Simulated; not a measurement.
```
CELL_PARAMETERS angstrom
4.29456 0.00000 0.00000
0.00000 7.05771 0.00000
0.00000 0.00000 19.95893
ATOMIC_POSITIONS crystal
In 0.00000 0.99945 0.37577
As 0.00000 0.62505 0.37577
In 0.50000 0.49945 0.43789
As 0.50000 0.12505 0.43789
In 0.50000 0.99945 0.56211
As 0.50000 0.62505 0.56211
In 0.00000 0.49945 0.62423
As 0.00000 0.12505 0.62423
```

Changed on purpose from its base cell (repeats removed: 1); not relaxed (largest force 1.2 eV/Å).

Level of theory: DFT PBEsol, scalar-relativistic, plane waves, PAW.

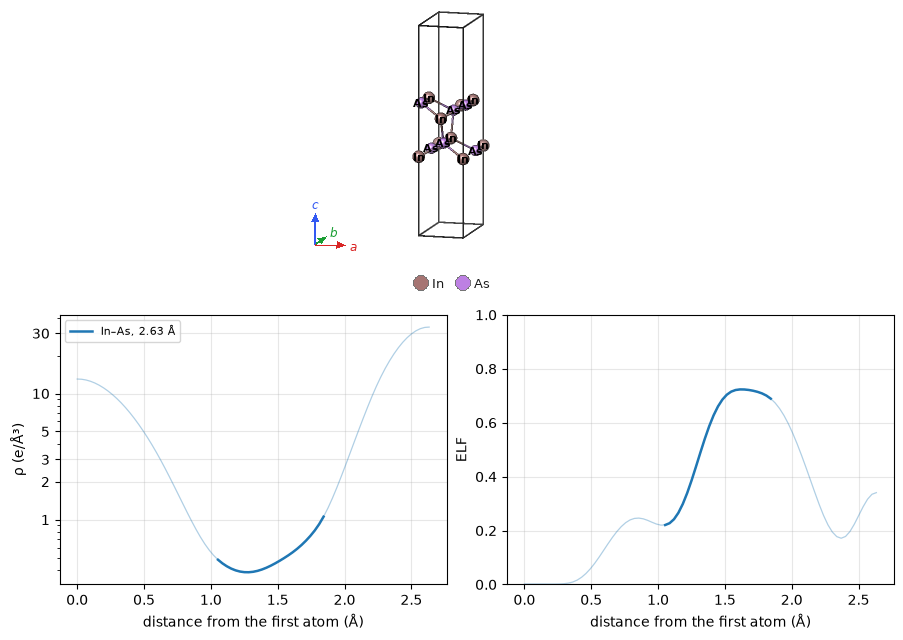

InAs (slab). Valence charge density (pseudo) and electron localisation function along straight lines between neighbouring atoms. Thin, pale parts lie inside the atomic spheres. The structure is drawn too.

In a PAW calculation such maps are meaningful between the atoms, not at the nuclei.

> What can be read from the curves?

In–As (2.63 Å): ρ is about 0.39 e/Å³ halfway; the ELF is about 0.50 at the midpoint.

Run time: the PBEsol single point behind this (8 atoms in its input) took 69 s on one thread of Intel Xeon Platinum 8259CL (Skylake/Cascade Lake), with a peak memory of 0.94 GiB. The host was shared with other jobs. The program was a development build.
